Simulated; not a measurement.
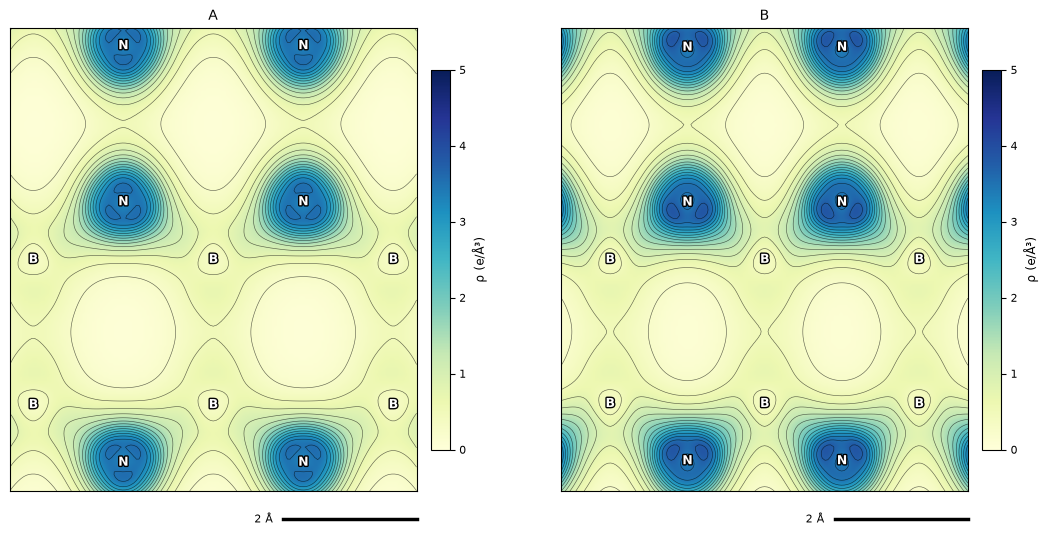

BN. The valence pseudo-density of two cells that differ in size and shape, on the (110) plane of each (indices in the axes of the calculation cell), at one length scale and on one colour scale: A has 6.6 Å³ an atom and B 5.6.

Space group P4₂/mnm; a point of a scan over the structure, not its minimum; a cell that goes back to a database of computed crystals (as listed there, or changed since), not necessarily the ambient phase; PAW files of the earlier set (soft_1).

Method: DFT PBE, scalar-relativistic, plane waves, PAW.

In a PAW calculation such maps are meaningful between the atoms, not at the nuclei.

Q: What changes from the larger cell to the smaller?

A: From the larger cell to the smaller, the shortest B–N contact goes from 1.60 to 1.44 Å, and the density at its midpoint from 1.3 to 1.8 e/Å³; the pressure goes from −19 to 54 GPa; the Kohn–Sham gap goes from 4.8 eV to 4.5 eV.

Cost: of two timed runs behind this (PBE single point; inputs of 8 atoms), the shorter needed 8.5 s of wall time and the longer 9.6 s, on 2 threads of Arm Neoverse N1. The hosts were shared with other jobs. The program was a development build.
